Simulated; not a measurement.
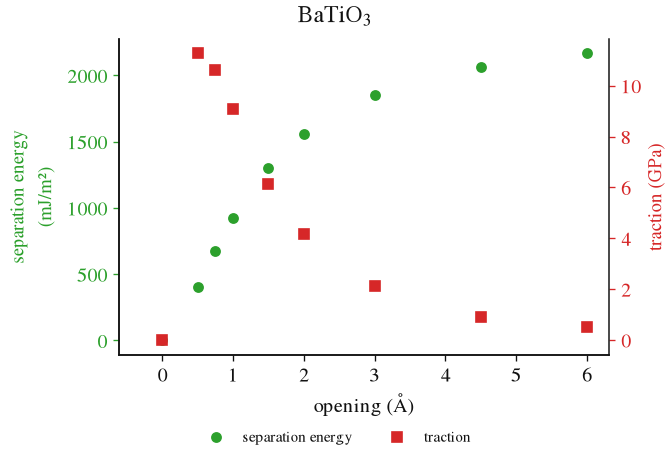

The figure shows the separation energy and traction against opening for BaTiO₃, space group R3m (No. 160).

Starting cell:
```
CELL_PARAMETERS angstrom
2.86307 -1.65299 -2.35630
0.00000 3.30599 -2.35630
8.58921 4.95898 7.06890
ATOMIC_POSITIONS crystal
Ba 0.99505 0.99505 0.91940
Ba 0.99505 0.99505 0.25273
Ba 0.99505 0.99505 0.58607
Ti 0.48081 0.48081 0.09081
Ti 0.48081 0.48081 0.42415
Ti 0.48081 0.48081 0.75748
O 0.51161 0.02223 0.08055
O 0.51161 0.02223 0.41388
O 0.51161 0.02223 0.74721
O 0.02223 0.51161 0.08055
O 0.02223 0.51161 0.41388
O 0.02223 0.51161 0.74721
O 0.51161 0.51161 0.24367
O 0.51161 0.51161 0.57701
O 0.51161 0.51161 0.91034
```

How it was computed, with an electronic-structure code: rigid opening of a crystal across a plane by lengthening cell vector c along the normal, one cut a cell, unrelaxed, by plane-wave density functional theory with PAW datasets, free energies less that of the undisturbed cell; scalar-relativistic. Level: PBE, no spin polarisation.

| setting | value |
| --- | --- |
| wave cutoff | 420 eV |
| k mesh | 6×6×2 |
| occupations | Gaussian |
| smearing width | 0.05 eV |
| k shift | (0, 0, 0) (mesh steps) |
| start | relaxed |
| height of the cut | 0 (fraction of cell vector c) |

The points at opening −0.30 Å, −0.15 Å and 0.25 Å are left out of the plot. What values does the calculation give there?

| opening (Å) | separation energy (mJ/m²) | traction (GPa) |
| --- | --- | --- |
| −0.30 | 433.3 | −35.70 |
| −0.15 | 86.3 | −12.74 |
| 0.25 | 136.9 | 9.19 |

Caveats: gap closes along the scan on a mesh chosen for the insulator; no spin polarisation, a magnetic state may lie lower.

Time and hardware: 12 of the runs behind this (PBE single point; inputs of 15 atoms) took 18 to 57 s of wall time each (median 22 s), on 2 threads of Arm Neoverse V1. Launch command: `dft run input.yaml --threads 2 --pin off --max-ram 5120MiB --backend cpu --events-out ev --progress --plain --runs-dir out`. The hosts were shared, and the program was a development build.
